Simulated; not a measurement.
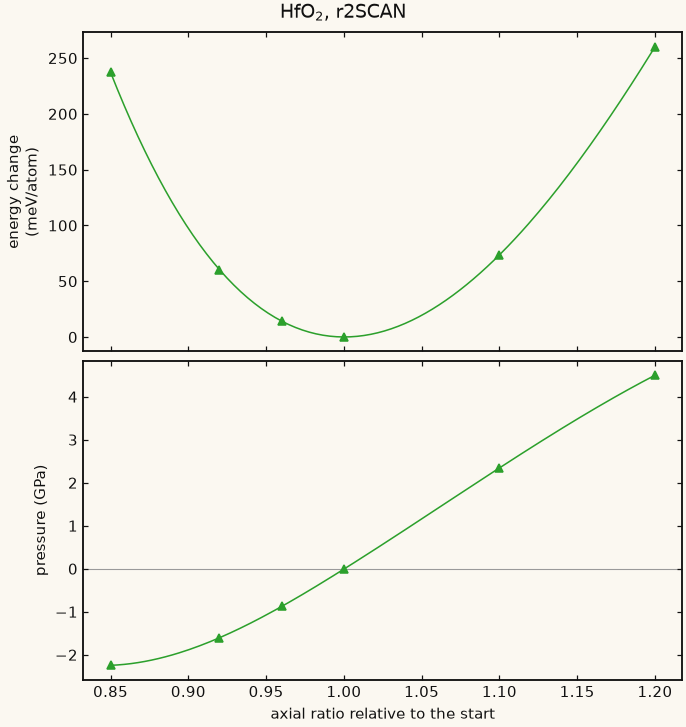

Figure. Energy change and pressure against relative axial ratio for HfO₂, space group P4_2/nmc (No. 137).

The energy change is 237 meV/atom at relative axial ratio 0.85 and 260 meV/atom at 1.20; the lowest computed point is at relative axial ratio 1.00 (0 meV/atom), and no other minimum shows. The pressure rises from −2.247 GPa at relative axial ratio 0.85 to 4.498 GPa at 1.20, and changes sign near 1.00.

Method: deformation of a crystal at fixed volume, lengths along the axis scaled against those across it, fractional coordinates fixed, by plane-wave density functional theory with PAW datasets, free energies less that of the undisturbed cell, pressure positive in compression; scalar-relativistic. Level: r2SCAN, no spin polarisation.

wave cutoff 500 eV; k mesh 8×8×6; occupations Gaussian; smearing width 0.05 eV; k shift (0, 0, 0) (mesh steps); start relaxed; path tetragonal; axis direction (0, 0, 1) (Cartesian unit vector).

The given structure:
```
CELL_PARAMETERS angstrom
3.57682 0.00000 0.00000
0.00000 3.57682 0.00000
0.00000 0.00000 5.20267
ATOMIC_POSITIONS crystal
Hf 0.50000 0.50000 0.50000
Hf 0.00000 0.00000 0.00000
O 0.00000 0.50000 0.69616
O 0.50000 0.00000 0.80384
O 0.50000 0.00000 0.30384
O 0.00000 0.50000 0.19616
```

Keep in mind: the atomic fractions, and in a volume scan the shape, are frozen while scaling, which makes layered, chain and framework solids too stiff.

Time and hardware: 6 of the runs behind this (r2SCAN single point; inputs of 6 atoms) needed 37 to 55 s of wall time each (median 47 s), on one thread of Intel Xeon at 2.5 GHz (Skylake/Cascade Lake). Launch command: `dft run input.yaml --threads 1 --pin off --max-ram 2560MiB --backend cpu --events-out ev --progress --plain --runs-dir out`. The hosts were shared, and the program was a development build.
